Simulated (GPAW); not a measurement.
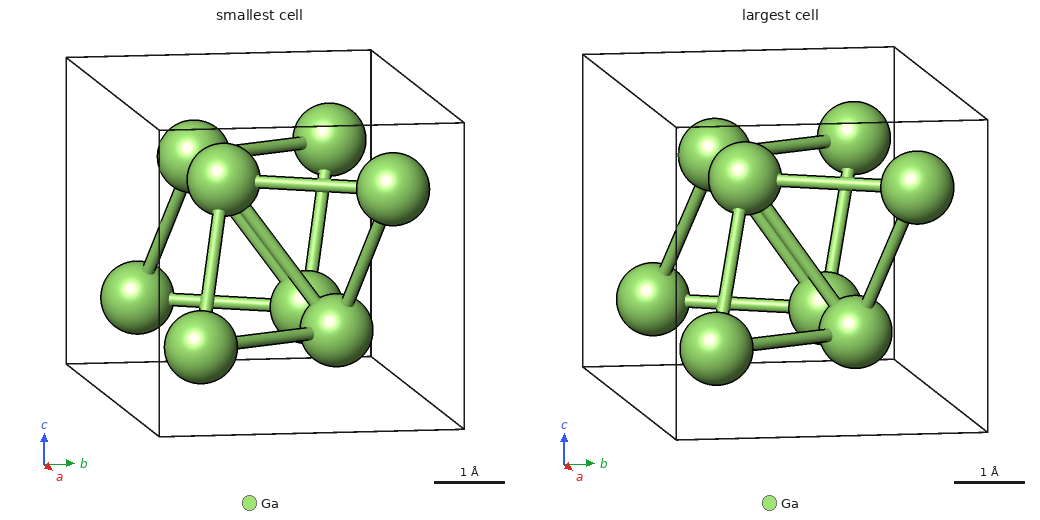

Ga, space group Cmcm (No. 63), relaxed (cell and atoms, zero pressure) with five choices of dispersion term on top of PBEsol; the smallest and the largest of the relaxed conventional cells are drawn to one scale (sticks follow a distance rule). The start was a structure listed in the Materials Project. This isn't the form of Ga at room conditions, which is orthorhombic.

Alike in all runs: GPAW 26.7.0; functional PBEsol; potentials PAW data sets generated in the run's folder for this functional; cutoff 600 eV; k mesh 6 × 6 × 5 on the run's cell of 4 atoms; occupations fermi-dirac, width 0.05 eV; no spin polarisation; no spin-orbit coupling. All runs are metallic.

```tsv
level	volume (Å³/atom)	a (Å)	b (Å)	c (Å)
none	20.00	7.712	4.560	4.551
D4	?	?	?	?
D3	19.61	7.686	4.521	4.514
D3(BJ)-ATM	19.24	7.696	4.474	4.471
D3(BJ)	19.17	7.692	4.466	4.464
```

**Fill in the row of D4.**

Volume 19.26 Å³/atom; a 7.697 Å; b 4.476 Å; c 4.473 Å. That is between D3(BJ)-ATM and D3 in volume.

**Order the levels by the relaxed volume, smallest first.**

D3(BJ) (19.17 Å³/atom), D3(BJ)-ATM (19.24 Å³/atom), D4 (19.26 Å³/atom), D3 (19.61 Å³/atom), none (20.00 Å³/atom). Rows within a few tenths of a per cent can't be told apart.

Caveat: the grids may change between steps; pairwise dispersion terms can overbind metals strongly.

Timing: 5 timed runs behind this (inputs of 4 atoms) took 5 to 9.1 min of wall time each (median 8.9 min), on one thread of Arm Neoverse V1. Among them: PBEsol+D3 cell relaxation, 5 min; PBEsol cell relaxation, 5.7 min; PBEsol+D3(BJ) cell relaxation, 8.9 min; PBEsol+D4 cell relaxation, 9.1 min. The times give a sense of scale, and aren't a controlled comparison. The hosts were shared with other jobs.
